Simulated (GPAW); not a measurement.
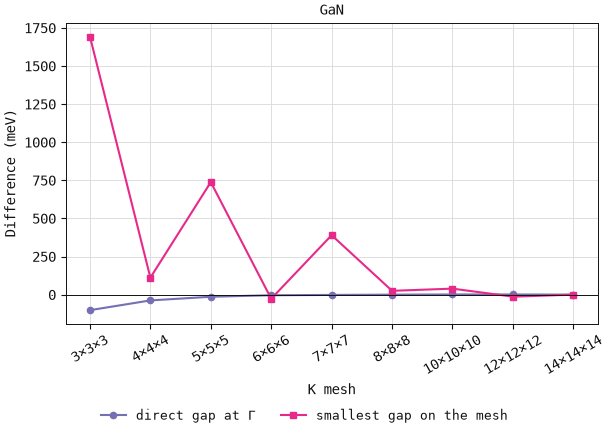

Gaps of rocksalt GaN, space group Fm-3m, 2 atoms in the primitive cell (cubic a = 4.270 Å) as the k mesh is raised, all else fixed. The plot shows differences from the last run. Method: PBE, GPAW PAW data sets (gpaw-data 1.2.1), no spin polarisation, no spin-orbit coupling, 800 eV cutoff, Fermi-Dirac smearing of 0.05 eV (GPAW 26.7.0).

How well are these gaps converged with the k mesh?

Answer. The direct gap at Γ starts −102 meV from the last run and stays within 10 meV of it from 6×6×6 on. The smallest gap on the mesh also hangs on how near the points fall to the band edges: over the last three meshes it lies between 0.404 and 0.457 eV, so it isn't settled to 10 meV.

```
  k mesh  direct gap at Γ (eV)  smallest gap on the mesh (eV)
   3×3×3                 2.234                          2.111
   4×4×4                 2.298                          0.529
   5×5×5                 2.322                          1.156
   6×6×6                 2.332                          0.391
   7×7×7                 2.334                          0.808
   8×8×8                 2.336                          0.443
10×10×10                 2.337                          0.457
12×12×12                 2.337                          0.404
14×14×14                 2.336                          0.418
```

LDA, GGA and most meta-GGA functionals understate gaps. The usual form of GaN is wurtzite. The potentials hold the d shell of Ga in the core, which widens gaps.

Timing: 9 timed runs behind this took 2.1 to 14 s of wall time each (median 4.2 s), on one thread of Arm Neoverse V2. The hosts were shared with other jobs.
